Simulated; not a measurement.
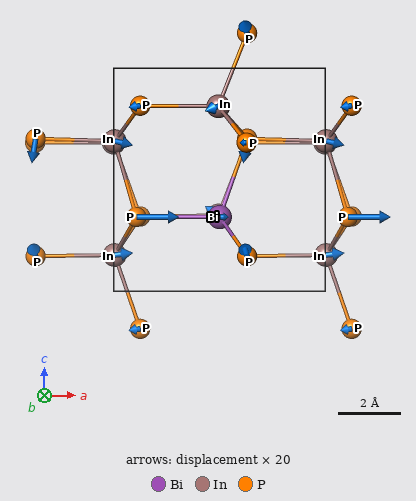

A relaxation of a defect cell of composition In$_{7}$BiP$_{8}$ (cell charge +2). The starting structure is drawn; blue arrows show the displacements, magnified 20 times.

Style: ball-and-stick. Shown: the cell of the calculation, along the b axis.

Case: Bi on a In site (b), charge +2, atoms relaxed at the host's cell.

All numbers below come from DFT PBE, scalar-relativistic, plane waves, PAW.

Input
```yaml
crystal:
  lattice:
    - [0.0, 0.0, -6.905050051]
    - [-4.2062756311, 7.2854831037, 0.0]
    - [8.4125512622, 0.0, 0.0]
  atoms:
    - { symbol: Bi, position: [0.5014868907, 0.1666666667, 0.3333333333] }
    - { symbol: In, position: [0.4945526165, 0.6702002354, 0.3404004707] }
    - { symbol: In, position: [0.4945526165, 0.1595995293, 0.8297997646] }
    - { symbol: In, position: [0.4945526165, 0.6702002354, 0.8297997646] }
    - { symbol: In, position: [1.004363227, 0.3369742881, 0.1630257119] }
    - { symbol: In, position: [1.004363227, 0.8260514238, 0.1630257119] }
    - { symbol: In, position: [1.004363227, 0.3369742881, 0.6739485762] }
    - { symbol: In, position: [0.9996927607, 0.8333333333, 0.6666666667] }
    - { symbol: P, position: [0.1068106399, 0.1666666667, 0.3333333333] }
    - { symbol: P, position: [0.1249875666, 0.6679097588, 0.3358195176] }
    - { symbol: P, position: [0.1249875666, 0.1641804824, 0.8320902412] }
    - { symbol: P, position: [0.1249875666, 0.6679097588, 0.8320902412] }
    - { symbol: P, position: [0.6307247168, 0.3421982856, 0.1578017144] }
    - { symbol: P, position: [0.6307247168, 0.8156034288, 0.1578017144] }
    - { symbol: P, position: [0.6307247168, 0.3421982856, 0.6843965712] }
    - { symbol: P, position: [0.6281173279, 0.8333333333, 0.6666666667] }
  host:
    lattice:
      - [4.2062756311, 0.0, 0.0]
      - [-2.1031378155, 3.6427415518, 0.0]
      - [0.0, 0.0, 6.905050051]
    atoms:
      - { symbol: In, position: [0.6666666667, 0.3333333333, 0.5001684391] }
      - { symbol: In, position: [0.3333333333, 0.6666666667, 0.0001684391] }
      - { symbol: P, position: [0.6666666667, 0.3333333333, 0.8748325609] }
      - { symbol: P, position: [0.3333333333, 0.6666666667, 0.3748325609] }
total_charge: 2
basis:
  ecutwfc: 420
  xc_grid: 2
kpoints:
  mp_grid: { grid: [3, 3, 3], shift: [0.0, 0.0, 0.0] }
hamiltonian:
  xc: pbe
scf:
  occupations: { method: gaussian, width: 0.01 }
output:
  forces: true
  stress: false
  eigenvalues: true
  charged_corrections:
    defect_position: [0.49983156, 0.16666667, 0.33333333]
    epsilon: [[13.8954, 0.0, 0.0], [0.0, 13.8954, 0.0], [0.0, 0.0, 14.9064]]
  write_density: true
  write_potential: true
  elf: true
  volumetric_format: npy
relax:
  adjacent_minimum: "off"
  f_tol: 0.025
  max_steps: 45
```

Launched with:
```bash
dft run input.yaml --threads 4 --pin off --max-ram 10240MiB --backend cpu --events-out ev --progress --plain --runs-dir out
```

Which element moves most?

Phosphorus: up to 0.071 Å, against 0.031 Å for indium.

What did the optimiser do to the structure, and how much energy did it gain?

The largest move is that of P9, 0.071 Å along +a. Largest moves by element: P 0.071 Å, In 0.031 Å, Bi 0.015 Å. The lattice vectors keep their values. Among the contacts that change: Bi1–P9 2.725 → 2.670 Å, Bi1–P13 2.709 → 2.664 Å, In5–P13 2.581 → 2.617 Å, In2–P13 2.573 → 2.603 Å. The energy falls by 60.1 meV per cell of the calculation in 3 geometry steps. Largest force component: 0.38 eV/Å at the start, 0.016 eV/Å at the end.

Limits of the set-up: the periodic images lie only 6.9 Å apart, so the values are limited by the cell's size; the cell is charged, on a uniform background, and energies carry no finite-size correction.

Run time: a run of the PBE relaxation behind this (16 atoms in its input) needed 65 s of wall time on 4 threads of Intel Xeon at 2.5 GHz (Skylake/Cascade Lake), with a peak memory of 1.2 GiB. The machine was shared, so the time is rough. The program was a development build.
